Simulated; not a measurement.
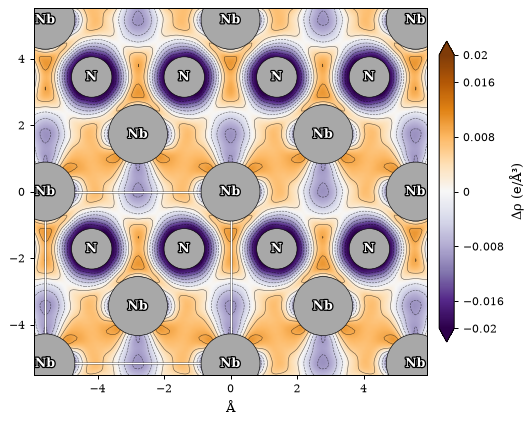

NbN. Difference of the valence pseudo-densities of two functionals at the same geometry, on the (110) plane of the calculation cell: one of PBE and r2SCAN less the other.

Both computed with an electronic-structure code (plane waves, PAW), on the same k-point mesh. Grey discs cover the atomic cores.

### Which was subtracted from which, and what does the map show?

It is PBE less r2SCAN. Against r2SCAN, PBE gives less density around N (−0.016 e/Å³ on average at 0.8 Å from the nucleus).

Of two timed runs behind this, the shorter took 62 s of wall time and the longer 86 s, on one thread of Arm Neoverse V2 or Intel Xeon at 2.7 GHz. Shared hosts; development build.
